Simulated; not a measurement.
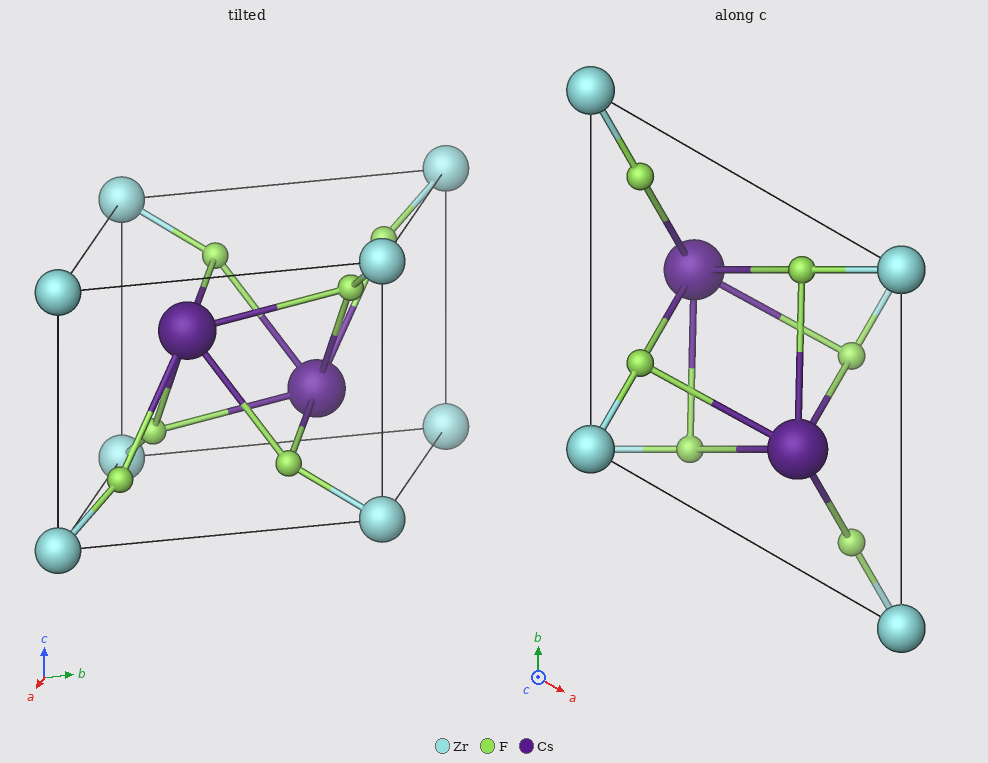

Shown here is a ball-and-stick view of the crystal, taken slightly off an axis and along the c axis. Thin lines show the conventional unit cell, with boundary atoms drawn in all their periodic places. Cell: a = 6.46 Å, b = 6.46 Å, c = 5.05 Å, α = 90.00°, β = 90.00°, γ = 120.00°.

This is a structure as deposited in the Crystallography Open Database, scaled to 102.3 % of the listed volume, not relaxed. It was run through an electronic-structure code as a DFT input.

Q: What structure is drawn here?

A: The formula is Cs2ZrF6. The atoms follow space group P-3m1 (No. 164); the Bravais lattice is primitive hexagonal. In the cell are 2 Cs, 1 Zr, 6 F, which makes 1 formula unit. Each Zr atom is coordinated by six F in a distorted octahedral arrangement at about 2.1 Å. The coordination shell of F holds four Cs and one Zr (about 3.2 to 3.3 Å to Cs, 2.1 Å to Zr). The neighbours of Cs are twelve F at about 3.2 to 3.3 Å. With all bonds counted the structure is a three-dimensional framework. Leaving out the bonds to Cs, what remains is separate ZrF6 groups.

Setup: unnamed code, DFT, PAW plane waves, PBE; a kinetic-energy cutoff of 420 eV, k-points about 0.25 Å⁻¹ apart, Fermi-Dirac smearing of 0.1 eV, no spin polarisation.

Q: How large a gap does the method give, if there is one?

A: An insulator at this level, with a gap of 6.20 eV on the k-mesh.

Q: State the Bader charges by element.

A: Cs +0.93 e; Zr +2.76 e; F -0.77 e.

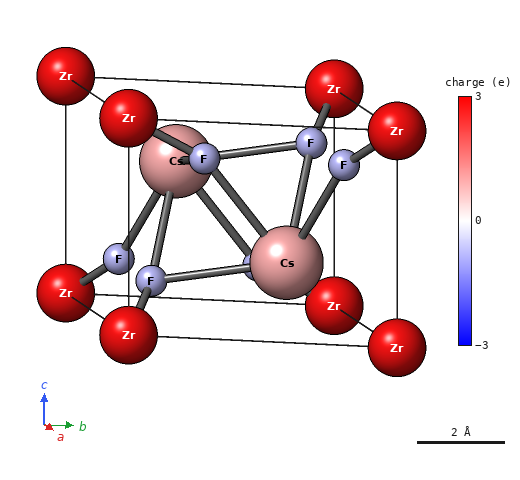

The atoms coloured by those charges. The run's cell of 9 atoms is drawn, so axes and origin can differ from the first picture.

Q: Are forces and stress small enough to call this relaxed?

A: No. The largest force is 0.64 eV/Å, on F. The pressure is -0.2 GPa. The stress isn't hydrostatic: its largest component is 1.7 GPa in size.

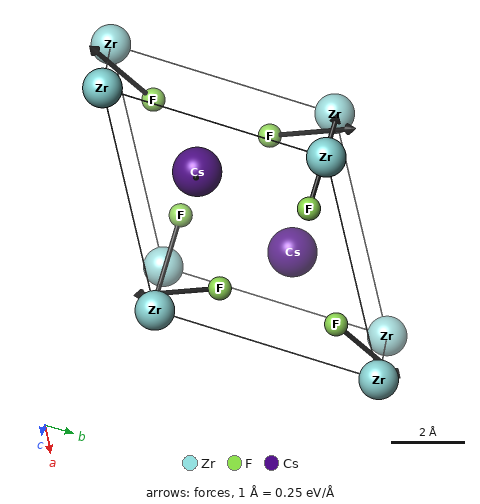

The forces as arrows. The run's cell of 9 atoms is drawn, so axes and origin can differ from the first picture.

Run time: the run behind this (9 atoms in its input) took 72 s of wall time on one thread (processor not recorded). The program was a development build.
